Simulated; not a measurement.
System: InGa₃N₄, space group P3m1 (No. 156).

Structure:
```yaml
crystal:
  lattice:
    - [3.23155, 0.00000, 0.00000]
    - [-1.61578, 2.79861, 0.00000]
    - [0.00000, 0.00000, 10.62190]
  atoms:
    - { symbol: In, position: [0.00000, 0.00000, 0.99758] }
    - { symbol: Ga, position: [0.66667, 0.33333, 0.25941] }
    - { symbol: Ga, position: [0.66667, 0.33333, 0.73789] }
    - { symbol: Ga, position: [0.00000, 0.00000, 0.49849] }
    - { symbol: N, position: [0.66667, 0.33333, 0.08015] }
    - { symbol: N, position: [0.66667, 0.33333, 0.55617] }
    - { symbol: N, position: [0.00000, 0.00000, 0.31686] }
    - { symbol: N, position: [0.00000, 0.00000, 0.79526] }
```

Method: proper piezoelectric stress tensor of an insulator from Berry phases at small strains, Voigt columns xx yy zz yz xz xy, Cartesian axes of the cell vectors; plane waves with PAW datasets, Γ-centred k mesh. Level: LDA, no spin polarisation.

wave cutoff 420 eV; k mesh 12×12×4; occupations fixed; pressure 0 GPa; ions relaxed; strain amplitude 0.002.

Predict the piezoelectric tensor e in Voigt notation.

The largest component is e33 = −0.800 C/m². Eight components exceed 1 % of the largest: e15 = 0.412, e16 = 0.237, e21 = 0.237, e22 = −0.237, e24 = 0.412, e31 = 0.422, e32 = 0.422, e33 = −0.800 C/m².

```csv
,xx,yy,zz,yz,xz,xy
x,0.000,0.000,0.000,0.000,0.412,0.237
y,0.237,-0.237,0.000,0.412,0.000,0.000
z,0.422,0.422,-0.800,0.000,0.000,0.000
```

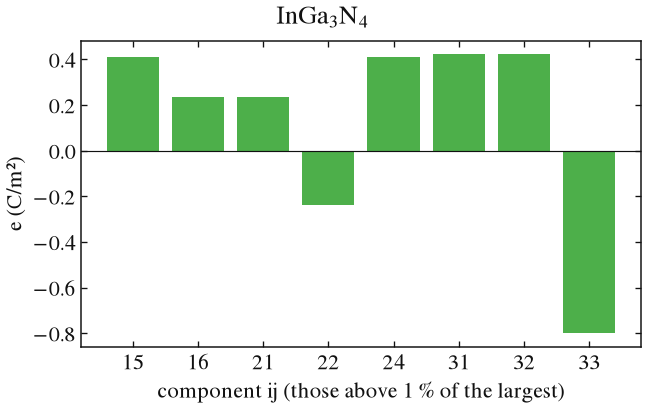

The LDA elastic-constant run behind this (8 atoms in its input) needed 8.4 min of wall time on 4 threads of virtual AMD Turin (Zen 5), with a peak memory of 1.3 GiB. The command was `dft run input.yaml --threads 4 --pin off --max-ram 12288MiB --backend cpu --events-out ev --progress --plain --runs-dir out`. The host was shared, so the time is rough. The program was a development build.
